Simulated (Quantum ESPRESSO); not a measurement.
# Energy of RuP$_{2}$ along an even scaling of the cell

System: RuP$_{2}$ (6 atoms in the cell).
Method: Kohn-Sham DFT of a periodic cell, PBEsol, GBRV 1.5 PBEsol, no spin polarisation (Quantum ESPRESSO 7.5).

The 7 runs differ only in the geometry, by an even scaling of the cell at fixed fractional positions. The structure derives from an entry of the Crystallography Open Database.

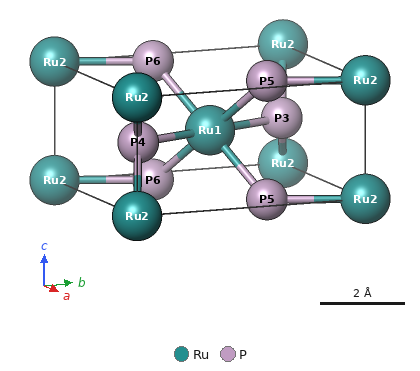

Figure 1. The structure of run 4 (ball-and-stick view of the cell of the calculation, seen slightly off an axis; atoms are numbered from 1 in the order of the input). An atom can appear more than once, as a periodic image.

## Input of run 4
```
&CONTROL
  calculation = 'scf'
  prefix = 'pwscf'
  outdir = './tmp'
  pseudo_dir = './pseudo'
  tstress = .true.
  disk_io = 'nowf'
/
&SYSTEM
  ibrav = 0
  nat = 6
  ntyp = 2
  ecutwfc = 45
  ecutrho = 360
  nbnd = 36
  occupations = 'smearing'
  smearing = 'fd'
  degauss = 0.00367493
/
&ELECTRONS
  conv_thr = 1.2d-09
  electron_maxstep = 120
  mixing_beta = 0.5
/
ATOMIC_SPECIES
Ru   101.0700 ru_pbesol_v1.2.uspp.F.UPF
P     30.9738 p_pbesol_v1.5.uspp.F.UPF
CELL_PARAMETERS angstrom
   5.1169000000    0.0000000000    0.0000000000
   0.0000000000    5.8915000000    0.0000000000
   0.0000000000    0.0000000000    2.8709000000
ATOMIC_POSITIONS crystal
Ru     0.5000000000    0.5000000000    0.5000000000
Ru     0.0000000000    0.0000000000    0.0000000000
P      0.3383000000    0.8727000000    0.5000000000
P      0.6617000000    0.1273000000    0.5000000000
P      0.8383000000    0.6273000000    0.0000000000
P      0.1617000000    0.3727000000    0.0000000000
K_POINTS automatic
5 5 9 0 0 0
```

Command:
```bash
OMP_NUM_THREADS=1 mpirun -n 2 pw.x -nk 2 -in pw.in > pw.out
```

Run 6 differs from it as follows:
```diff
-   5.1169000000    0.0000000000    0.0000000000
-   0.0000000000    5.8915000000    0.0000000000
-   0.0000000000    0.0000000000    2.8709000000
+   5.1842353534    0.0000000000    0.0000000000
+   0.0000000000    5.9690286276    0.0000000000
+   0.0000000000    0.0000000000    2.9086793324
```

## Results, with one run withheld

```tsv
run	volume per atom (Å³)	free energy per atom, from the lowest run given (meV)	pressure (GPa)	gap on the mesh (eV)
1	13.559	25.29	12.31	0.63
2	13.847	8.02	6.88	0.64
3	14.136	0.00	2.04	0.65
4	14.424	0.23	−2.29	0.65
5	14.713	7.84	−6.15	0.63
6	15.001	?	?	?
7	15.290	42.07	−12.68	0.61
```

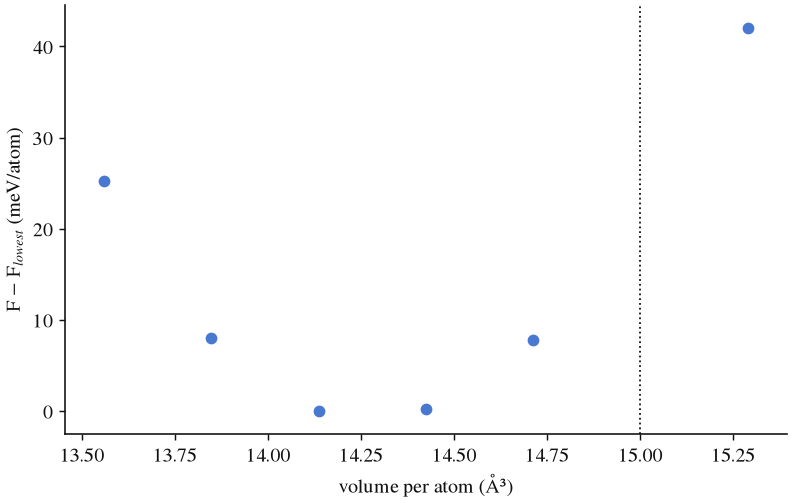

Figure 2. Free energy per atom of the runs given; the dotted line marks run 6.

What should run 6 give?

A cubic polynomial in V^(−2/3) (the Birch–Murnaghan form), fitted to the 6 runs given, misses them by at most 0.01 meV per atom. With x = V^(−2/3) − 0.16966 Å⁻², it reads F = −0.79166 − 469.78 x + 7.439e+05 x² + 1.4409e+06 x³ (meV per atom). At run 6 it gives 22.00 meV per atom, and the run itself gives 22.02. The slope of the fit gives a pressure −dF/dV of −9.56 GPa there, and the run prints −9.60 GPa. The fit has its minimum at 14.270 Å³ per atom, where V d²F/dV² gives 215 GPa. Cell shape and fractional positions are held, so this is the stiffness under even scaling; the relaxed bulk modulus wasn't computed. The gap on the mesh lies between 0.61 eV (run 7) and 0.65 eV (run 4); run 6 has 0.62 eV. These are gaps of this functional on this mesh, which can miss the band edges; they aren't the measured gap.

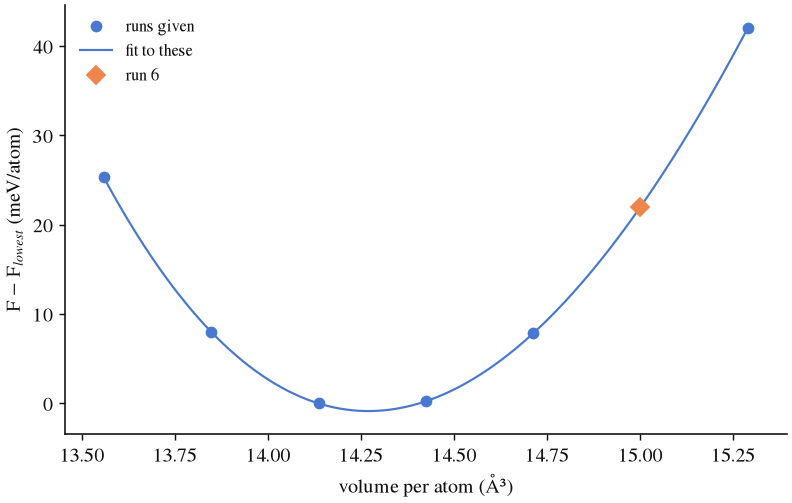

Figure 3. The fit and the withheld run.

## Some lines of the output (run 6)
```
[...]
     total energy              =    -449.37066236 Ry
     total energy              =    -449.69336829 Ry
     total energy              =    -450.69968603 Ry
     total energy              =    -450.70671018 Ry
     total energy              =    -450.70754850 Ry
     total energy              =    -450.70766830 Ry
     total energy              =    -450.70770347 Ry
     total energy              =    -450.70770565 Ry
     total energy              =    -450.70770633 Ry
     the Fermi energy is    13.2936 ev
!    total energy              =    -450.70770635 Ry
     The total energy is F=E-TS. E is the sum of the following terms:
     Computing stress (Cartesian axis) and pressure
          total   stress  (Ry/bohr**3)                   (kbar)     P=      -96.02
```

Notes on the run: negative rho.

Time and hardware: 7 timed runs behind this (PBEsol single point; inputs of 6 atoms) needed 74 to 83 s of wall time each (median 81 s), on 2 MPI ranks of AMD EPYC 7R43 (Zen 3). The hosts were shared with other jobs.
